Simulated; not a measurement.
**Geometry relaxation, with input and output: Si24C24F (part 4 of 4)**

Continued. System: Si24C24F (defect cell, 49 atoms in the cell). Method: DFT PBE, scalar-relativistic, plane waves, PAW, spin-polarised; cutoff 420 eV, 2×2×2 k-mesh, Gaussian smearing of 0.05 eV, collinear spins. The structure derives from an entry of the Crystallography Open Database.

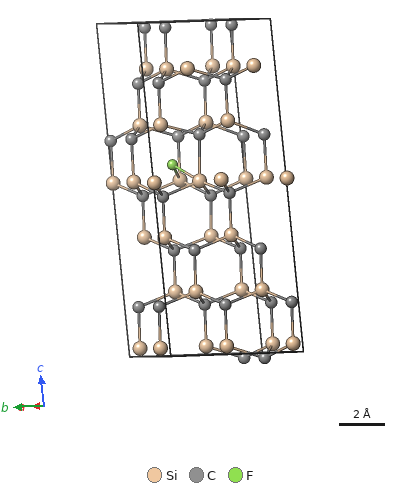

Figure 1. The geometry at step 6 of the log (ball-and-stick view of the cell of the calculation, seen at an oblique angle).

Trajectory as extended XYZ, continued:
```
49
Lattice="-6.1556 0.0000 0.0000 -3.0778 -5.3350 0.0000 -3.0778 0.0000 15.1219" Properties=species:S:1:pos:R:3:forces:R:3 step=4 energy=-22092.60938
Si   -9.2248   -0.8834   13.0292    0.0146   0.0386   0.0419
Si   -6.1605   -0.8713   13.0090    0.0211   0.0026  -0.0032
Si  -10.7662   -3.5467   12.9911   -0.0262   0.0747  -0.0219
Si   -7.6905   -3.5661   12.9862    0.0126   0.1020  -0.0180
Si   -9.2352   -4.4193    5.3945   -0.0340  -0.0718   0.0652
Si   -6.1626   -4.4280    5.3714    0.0683  -0.1072   0.0522
Si   -7.7209   -1.7288    5.3017    0.0871   0.0385   0.3483
Si   -4.6348   -1.7502    5.3770   -0.0128   0.0110   0.0521
Si   -9.2694   -2.6170    7.8982    0.8277   0.0143   0.4140
Si   -6.1611   -2.6860    7.8393    0.1239   0.9043   0.1957
Si   -7.6815    0.0025    7.8803    0.1271  -0.3746  -0.0232
Si   -4.6083    0.0220    7.9260    0.0203  -0.0108   0.1256
Si   -6.1554   -2.6663    0.3808   -0.0044   0.0403  -0.0124
Si   -3.0813   -2.6633    0.3706   -0.0040   0.0338  -0.0055
Si   -7.6989   -5.3231    0.3782   -0.0039   0.0284  -0.0369
Si   -4.6210   -5.3293    0.3827    0.0036   0.0324   0.0039
Si   -9.2468   -4.4460   10.4576   -0.0406   0.1511  -0.0079
Si   -6.0809   -4.5002   10.5009   -0.0707   0.4231  -0.1857
Si   -7.6902   -1.8468   10.5292    0.5354   0.4814  -0.2451
Si   -4.5723   -1.6936   10.5638   -0.2667  -0.1534  -0.1125
Si   -6.1582   -0.8710    2.8679    0.0008   0.0066   0.0591
Si   -3.0985   -0.8719    2.8558   -0.0071  -0.0203   0.0338
Si   -7.7030   -3.5473    2.8755   -0.0032   0.0079  -0.0206
Si   -4.6212   -3.5435    2.8851    0.0026  -0.0126  -0.0180
C    -9.3256   -2.6408    9.8975    0.1938  -0.0776  -0.1587
C    -5.9830   -2.7094   10.0236   -0.0420   0.5753   0.0329
C   -10.7343   -5.4249    9.8066   -0.0439  -0.0621   0.0173
C    -7.6695   -5.3069    9.8513   -0.0111  -0.3153   0.0974
C    -6.1605   -2.6578    2.2656    0.0142   0.0220   0.0096
C    -3.0857   -2.6572    2.2549   -0.0012   0.0230   0.0036
C    -4.6289    0.0188    2.2464    0.0125   0.0182   0.0044
C    -1.5486    0.0130    2.2639    0.0036   0.0330   0.0032
C    -9.2343   -0.8848   14.8981   -0.0001  -0.0074   0.0089
C    -6.1625   -0.8780   14.8846   -0.0012  -0.0118  -0.0032
C   -10.7716   -3.5487   14.8718    0.0015  -0.0155  -0.0040
C    -7.6964   -3.5571   14.8692    0.0032  -0.0319  -0.0040
C    -9.2325   -4.4182    7.2905   -0.1022   0.1564  -0.0896
C    -6.1289   -4.4575    7.2497   -0.0213  -0.0151  -0.2251
C    -7.7220   -1.6873    7.1185    0.0447   0.2947   0.2464
C    -4.6382   -1.7403    7.2753   -0.0633  -0.0729  -0.2016
C    -9.2370   -4.4402   12.3533   -0.0031  -0.0586   0.0298
C    -6.1390   -4.4608   12.3847    0.0146  -0.0916   0.1000
C    -7.6956   -1.7742   12.4008   -0.0432  -0.1092   0.0823
C    -4.6143   -1.7473   12.4264    0.0486  -0.0180   0.1236
C    -6.1575   -0.8551    4.7424   -0.0025   0.0249  -0.1814
C    -3.1160   -0.8583    4.7197    0.0228   0.0042  -0.0873
C    -7.7032   -3.5330    4.7507   -0.0049   0.0170  -0.0220
C    -4.6209   -3.5339    4.7684   -0.0172   0.0275  -0.0087
F    -7.5158   -3.1125    8.7693   -1.3741  -1.9489  -0.4559
49
Lattice="-6.1556 0.0000 0.0000 -3.0778 -5.3350 0.0000 -3.0778 0.0000 15.1219" Properties=species:S:1:pos:R:3:forces:R:3 step=5 energy=-22093.13675
Si   -9.2235   -0.8799   13.0300   -0.0813  -0.0575  -0.0249
Si   -6.1595   -0.8697   13.0105    0.0495  -0.0873  -0.0658
Si  -10.7668   -3.5444   12.9929   -0.0349   0.0883  -0.0377
Si   -7.6907   -3.5608   12.9850    0.0458   0.0362  -0.0380
Si   -9.2340   -4.4201    5.3941   -0.0888   0.0048   0.0662
Si   -6.1583   -4.4314    5.3676    0.0655  -0.0190   0.0815
Si   -7.7150   -1.7264    5.3208    0.0572   0.0279   0.0556
Si   -4.6324   -1.7509    5.3796    0.0585   0.0252   0.2367
Si   -9.2427   -2.6209    7.9084    0.5194   0.0409   0.5690
Si   -6.1786   -2.6753    7.8429    0.0633   0.6182   1.3129
Si   -7.6789    0.0073    7.8792    0.0660   0.0574   0.1562
Si   -4.6042    0.0180    7.9264    0.0087   0.1493   0.2681
Si   -6.1552   -2.6623    0.3810   -0.0033   0.0045  -0.0435
Si   -3.0812   -2.6598    0.3709    0.0030  -0.0088  -0.0378
Si   -7.6984   -5.3193    0.3796   -0.0177  -0.0155  -0.0608
Si   -4.6208   -5.3251    0.3832    0.0148  -0.0195  -0.0362
Si   -9.2434   -4.4401   10.4611    0.0378   0.0588  -0.0156
Si   -6.0930   -4.4754   10.4967    0.0125   0.4220  -0.1343
Si   -7.6772   -1.8207   10.5192    0.3902   0.2135  -0.3004
Si   -4.5751   -1.7022   10.5658   -0.4319  -0.4235   0.1388
Si   -6.1574   -0.8691    2.8690   -0.0134   0.0368  -0.0028
Si   -3.0968   -0.8719    2.8569    0.0198   0.0338   0.0031
Si   -7.7018   -3.5434    2.8776   -0.0021   0.0608  -0.0428
Si   -4.6199   -3.5416    2.8840   -0.0105   0.0343  -0.0090
C    -9.3116   -2.6320    9.9003    0.3384   0.0783  -0.2265
C    -6.0129   -2.6731   10.0181   -0.1751   0.5708  -0.8006
C   -10.7392   -5.4037    9.8039   -0.1198   0.1971   0.0337
C    -7.6679   -5.3267    9.8621   -0.0707  -0.2597   0.0345
C    -6.1592   -2.6533    2.2654    0.0072  -0.0140   0.0261
C    -3.0848   -2.6536    2.2541    0.0083  -0.0171   0.0219
C    -4.6274    0.0236    2.2481    0.0216  -0.0281   0.0821
C    -1.5478    0.0171    2.2639    0.0092  -0.0187   0.0177
C    -9.2339   -0.8828   14.8993    0.0362   0.0554   0.0571
C    -6.1623   -0.8766   14.8858   -0.0022   0.0395   0.0309
C   -10.7715   -3.5474   14.8729    0.0043   0.0082   0.0481
C    -7.6962   -3.5554   14.8690   -0.0115   0.0287   0.0230
C    -9.2323   -4.4153    7.2840   -0.2564  -0.1746  -0.3604
C    -6.1206   -4.4565    7.2380    0.0972  -0.1514  -0.3378
C    -7.7128   -1.6745    7.1400    0.0562  -0.1779   0.4404
C    -4.6341   -1.7468    7.2820   -0.0041  -0.1378  -0.4367
C    -9.2375   -4.4401   12.3558    0.0049   0.0047   0.0422
C    -6.1394   -4.4594   12.3850   -0.0026   0.0050   0.0722
C    -7.6954   -1.7716   12.3992   -0.0089  -0.0301   0.0282
C    -4.6129   -1.7483   12.4312    0.1838   0.0381   0.2005
C    -6.1548   -0.8540    4.7401   -0.0312  -0.0151  -0.0599
C    -3.1113   -0.8606    4.7191    0.0694  -0.0425   0.0019
C    -7.7004   -3.5286    4.7535    0.0120  -0.0127   0.0254
C    -4.6191   -3.5313    4.7656    0.0161  -0.0279  -0.0699
F    -7.5748   -3.2908    8.7168   -0.9100  -1.1982  -0.9379
49
Lattice="-6.1556 0.0000 0.0000 -3.0778 -5.3350 0.0000 -3.0778 0.0000 15.1219" Properties=species:S:1:pos:R:3:forces:R:3 step=6 energy=-22093.55284
Si   -9.2215   -0.8767   13.0287   -0.0352  -0.0638  -0.0959
Si   -6.1573   -0.8703   13.0105    0.0007  -0.0477  -0.0447
Si  -10.7671   -3.5426   12.9967    0.0018   0.0256   0.0411
Si   -7.6899   -3.5546   12.9836    0.0138   0.0197  -0.0226
Si   -9.2353   -4.4212    5.3898   -0.0855  -0.0022   0.1037
Si   -6.1516   -4.4334    5.3648    0.0489   0.0398   0.0784
Si   -7.7062   -1.7271    5.3460    0.0476  -0.0510  -0.1004
Si   -4.6264   -1.7518    5.3868    0.0447  -0.0296   0.2562
Si   -9.2180   -2.6287    7.9232   -0.0295  -0.0700   0.4372
Si   -6.1896   -2.6653    7.8738    0.3411   0.1964   1.2109
Si   -7.6759    0.0126    7.8842   -0.0305   0.2936   0.1165
Si   -4.6027    0.0159    7.9298   -0.0008   0.1278   0.2696
Si   -6.1548   -2.6576    0.3800   -0.0027  -0.0005  -0.0081
Si   -3.0806   -2.6560    0.3705    0.0127  -0.0010  -0.0104
Si   -7.6970   -5.3157    0.3814   -0.0021  -0.0062  -0.0085
Si   -4.6196   -5.3207    0.3818    0.0100  -0.0175  -0.0169
Si   -9.2369   -4.4337   10.4652    0.0687  -0.0260  -0.0041
Si   -6.1102   -4.4414   10.4884   -0.0382  -0.0431  -0.0404
Si   -7.6626   -1.7896   10.5021   -0.2474   0.2298  -0.0364
Si   -4.5884   -1.7249   10.5702   -0.0781  -0.2257   0.1497
Si   -6.1568   -0.8661    2.8709    0.0068   0.0069  -0.0112
Si   -3.0923   -0.8703    2.8596    0.0254   0.0286   0.0092
Si   -7.7000   -3.5363    2.8795    0.0141   0.0222  -0.0058
Si   -4.6183   -3.5372    2.8808   -0.0134   0.0319   0.0349
C    -9.2893   -2.6195    9.8999    0.2632   0.0429  -0.2083
C    -6.0576   -2.6283    9.9803   -0.2260  -0.0690  -1.2476
C   -10.7484   -5.3700    9.8041   -0.1063   0.3929   0.0861
C    -7.6712   -5.3549    9.8755   -0.0288  -0.1113   0.0786
C    -6.1576   -2.6491    2.2651   -0.0051  -0.0078  -0.0243
C    -3.0831   -2.6502    2.2539    0.0112  -0.0084  -0.0054
C    -4.6245    0.0271    2.2539    0.0218  -0.0246   0.0655
C    -1.5458    0.0209    2.2638    0.0036  -0.0229  -0.0054
C    -9.2319   -0.8774   14.8996    0.0377   0.0504  -0.0011
C    -6.1614   -0.8727   14.8860   -0.0044   0.0308   0.0345
C   -10.7712   -3.5441   14.8755    0.0033  -0.0123   0.0534
C    -7.6959   -3.5500   14.8683   -0.0085   0.0327   0.0163
C    -9.2396   -4.4221    7.2686   -0.5221  -0.3741  -0.6134
C    -6.1110   -4.4565    7.2240    0.2204  -0.1475  -0.1646
C    -7.6979   -1.6808    7.1796   -0.0062  -0.1938   0.3004
C    -4.6264   -1.7579    7.2875    0.0384  -0.0198  -0.3550
C    -9.2371   -4.4382   12.3598    0.0169   0.0182   0.0213
C    -6.1401   -4.4537   12.3842    0.0036   0.1435  -0.0927
C    -7.6939   -1.7677   12.3925    0.0648   0.0173  -0.0565
C    -4.6087   -1.7501   12.4409    0.0665  -0.0444  -0.0326
C    -6.1510   -0.8565    4.7406   -0.0672  -0.0187   0.0476
C    -3.1024   -0.8649    4.7228    0.1089  -0.0423   0.1292
C    -7.6969   -3.5270    4.7580    0.0090   0.0273   0.0336
C    -4.6169   -3.5292    4.7600    0.0211  -0.0132  -0.1294
F    -7.6464   -3.4618    8.6426    0.0108  -0.0856  -0.2279
49
Lattice="-6.1556 0.0000 0.0000 -3.0778 -5.3350 0.0000 -3.0778 0.0000 15.1219" Properties=species:S:1:pos:R:3:forces:R:3 step=7 energy=-22093.77794
Si   -9.2269   -0.8677   13.0025   -0.0205  -0.0198   0.0465
Si   -6.1549   -0.8673   13.0004   -0.0059  -0.0192   0.0752
Si  -10.7678   -3.5412   12.9993   -0.0055   0.0113   0.0712
Si   -7.6900   -3.5370   12.9781   -0.0176  -0.0018   0.0585
Si   -9.2417   -4.4344    5.3825   -0.0179   0.0109  -0.0515
Si   -6.1404   -4.4342    5.3803    0.0378   0.0082  -0.0234
Si   -7.6916   -1.7453    5.3820    0.0178   0.0164  -0.0391
Si   -4.6126   -1.7583    5.4068   -0.0043  -0.0166  -0.0032
Si   -9.2180   -2.6517    7.9387   -0.0434   0.0197   0.1107
Si   -6.1547   -2.6501    7.9364   -0.0002   0.0023   0.1544
Si   -7.6885    0.0186    7.8986   -0.0077   0.0375   0.1085
Si   -4.6089    0.0339    7.9379   -0.0229  -0.0741   0.1288
Si   -6.1507   -2.6470    0.3743   -0.0021  -0.0119   0.0176
Si   -3.0723   -2.6472    0.3738   -0.0027  -0.0080   0.0181
Si   -7.6893   -5.3133    0.3848   -0.0053  -0.0016   0.0182
Si   -4.6116   -5.3119    0.3767   -0.0056  -0.0139   0.0173
Si   -9.2380   -4.4336   10.4770    0.0169   0.0162  -0.0019
Si   -6.1448   -4.4331   10.4797   -0.0180   0.0006  -0.0246
Si   -7.6921   -1.7533   10.4779    0.0103  -0.0052   0.0094
Si   -4.6140   -1.7593   10.5516    0.0144  -0.0415   0.1521
Si   -6.1489   -0.8709    2.8799    0.0047   0.0163  -0.0270
Si   -3.0753   -0.8705    2.8784   -0.0075  -0.0003  -0.0084
Si   -7.6901   -3.5362    2.8872   -0.0039   0.0068   0.0013
Si   -4.6125   -3.5324    2.8795    0.0134  -0.0035  -0.0238
C    -9.2834   -2.6207    9.8860   -0.0408   0.0301  -0.0341
C    -6.0994   -2.6216    9.8882    0.0529   0.0590  -0.0607
C   -10.7701   -5.3193    9.8171    0.0171   0.0124  -0.0813
C    -7.6913   -5.3797    9.8862    0.0086   0.0143  -0.0584
C    -6.1524   -2.6476    2.2596    0.0054  -0.0065  -0.0143
C    -3.0718   -2.6475    2.2592   -0.0120  -0.0131  -0.0169
C    -4.6119    0.0227    2.2664   -0.0107  -0.0079  -0.0159
C    -1.5344    0.0218    2.2639    0.0072   0.0085  -0.0184
C    -9.2255   -0.8665   14.8817    0.0090   0.0114  -0.0199
C    -6.1538   -0.8663   14.8812   -0.0070   0.0082  -0.0351
C   -10.7669   -3.5407   14.8789   -0.0050   0.0002  -0.0356
C    -7.6896   -3.5355   14.8649    0.0011  -0.0019  -0.0148
C    -9.2763   -4.4512    7.2328   -0.0565  -0.0571  -0.0784
C    -6.1000   -4.4501    7.2312    0.0563  -0.0636  -0.0792
C    -7.6877   -1.7014    7.2316   -0.0079   0.0362  -0.0498
C    -4.6094   -1.7551    7.2883    0.0047   0.0058  -0.0511
C    -9.2337   -4.4301   12.3650   -0.0064   0.0110  -0.0156
C    -6.1475   -4.4308   12.3671    0.0159   0.0187  -0.0237
C    -7.6925   -1.7536   12.3664    0.0303  -0.0009  -0.0159
C    -4.6139   -1.7591   12.4191    0.0194  -0.0017   0.0089
C    -6.1465   -0.8740    4.7516    0.0036   0.0074  -0.0097
C    -3.0802   -0.8743    4.7503    0.0100   0.0198  -0.0069
C    -7.6909   -3.5366    4.7716   -0.0050  -0.0057  -0.0305
C    -4.6128   -3.5298    4.7513    0.0004   0.0011  -0.0179
F    -7.6879   -3.5368    8.6112   -0.0153  -0.0145  -0.0088
49
Lattice="-6.1556 0.0000 0.0000 -3.0778 -5.3350 0.0000 -3.0778 0.0000 15.1219" Properties=species:S:1:pos:R:3:forces:R:3 step=8 energy=-22093.78304
Si   -9.2252   -0.8669   13.0052    0.0120   0.0080   0.0074
Si   -6.1546   -0.8668   13.0053   -0.0070   0.0057   0.0058
Si  -10.7677   -3.5408   13.0038   -0.0001  -0.0104   0.0069
Si   -7.6899   -3.5367   12.9802    0.0007  -0.0020   0.0035
Si   -9.2416   -4.4336    5.3781   -0.0011   0.0007  -0.0159
Si   -6.1386   -4.4339    5.3783   -0.0013   0.0042  -0.0165
Si   -7.6903   -1.7441    5.3801    0.0014  -0.0055  -0.0174
Si   -4.6126   -1.7592    5.4048    0.0031   0.0038  -0.0126
Si   -9.2226   -2.6528    7.9431    0.0017   0.0035   0.0150
Si   -6.1582   -2.6531    7.9431    0.0024   0.0071   0.0169
Si   -7.6899    0.0188    7.9008   -0.0033   0.0013   0.0420
Si   -4.6125    0.0256    7.9424    0.0015   0.0100   0.0137
Si   -6.1511   -2.6479    0.3740    0.0002  -0.0009   0.0059
Si   -3.0733   -2.6480    0.3742   -0.0012  -0.0017   0.0026
Si   -7.6900   -5.3134    0.3863   -0.0017   0.0014  -0.0012
Si   -4.6122   -5.3135    0.3766    0.0005   0.0025   0.0025
Si   -9.2358   -4.4305   10.4784    0.0045   0.0032   0.0006
Si   -6.1435   -4.4305   10.4785   -0.0001   0.0055  -0.0047
Si   -7.6895   -1.7500   10.4788    0.0004  -0.0072  -0.0058
Si   -4.6117   -1.7579   10.5628    0.0009  -0.0075   0.0152
Si   -6.1489   -0.8707    2.8768    0.0009  -0.0012  -0.0053
Si   -3.0758   -0.8708    2.8767   -0.0009  -0.0005  -0.0026
Si   -7.6901   -3.5357    2.8854    0.0003  -0.0013  -0.0031
Si   -4.6124   -3.5331    2.8760   -0.0003   0.0007  -0.0071
C    -9.2837   -2.6163    9.8873    0.0038  -0.0013   0.0019
C    -6.0951   -2.6161    9.8871   -0.0199  -0.0107  -0.0019
C   -10.7673   -5.3155    9.8140   -0.0031  -0.0022   0.0004
C    -7.6895   -5.3793    9.8865   -0.0036  -0.0032   0.0076
C    -6.1522   -2.6480    2.2571    0.0003   0.0000  -0.0013
C    -3.0724   -2.6481    2.2572    0.0001   0.0003  -0.0008
C    -4.6124    0.0227    2.2651    0.0006   0.0009  -0.0017
C    -1.5345    0.0214    2.2615    0.0002   0.0011  -0.0008
C    -9.2248   -0.8664   14.8819   -0.0009  -0.0015  -0.0027
C    -6.1551   -0.8664   14.8819    0.0018  -0.0011  -0.0029
C   -10.7678   -3.5412   14.8793    0.0009   0.0012  -0.0044
C    -7.6900   -3.5366   14.8648    0.0002   0.0005  -0.0034
C    -9.2790   -4.4551    7.2289   -0.0033  -0.0076  -0.0185
C    -6.1014   -4.4553    7.2293    0.0056  -0.0080  -0.0217
C    -7.6903   -1.7017    7.2310    0.0020   0.0033  -0.0230
C    -4.6125   -1.7594    7.2861   -0.0001  -0.0025  -0.0097
C    -9.2336   -4.4291   12.3660    0.0002  -0.0006   0.0004
C    -6.1461   -4.4291   12.3660   -0.0006  -0.0001   0.0008
C    -7.6898   -1.7527   12.3666   -0.0008   0.0011   0.0009
C    -4.6119   -1.7583   12.4264   -0.0038  -0.0012  -0.0109
C    -6.1456   -0.8734    4.7481    0.0015  -0.0008   0.0048
C    -3.0792   -0.8734    4.7481   -0.0038  -0.0021   0.0042
C    -7.6901   -3.5359    4.7681    0.0006  -0.0001   0.0084
C    -4.6124   -3.5295    4.7471   -0.0003   0.0005   0.0062
F    -7.6905   -3.5391    8.6101    0.0090   0.0149   0.0226
```

Summary:

| quantity | value |
| --- | --- |
| outcome | converged |
| electrons treated | 199 |
| free energy | −22093.7830 eV |
| Fermi energy | 9.724 eV |
| net moment of the cell | 0.00 μB |
| integrated absolute moment | 0.00 μB |
| final volume | 496.61 Å³ |
| largest force (length of the vector) at the end | 0.042 eV/Å |
| wall time | 3.1 min (CPU time 12 min) |
| peak memory | 2.4 GiB |

The program warns: some starting moments were not kept. The k-point mesh is coarse for a cell of this size, so the results may not be converged.

Hardware used: 4 threads of Arm Neoverse V1. The host was shared, and the program was a development build.
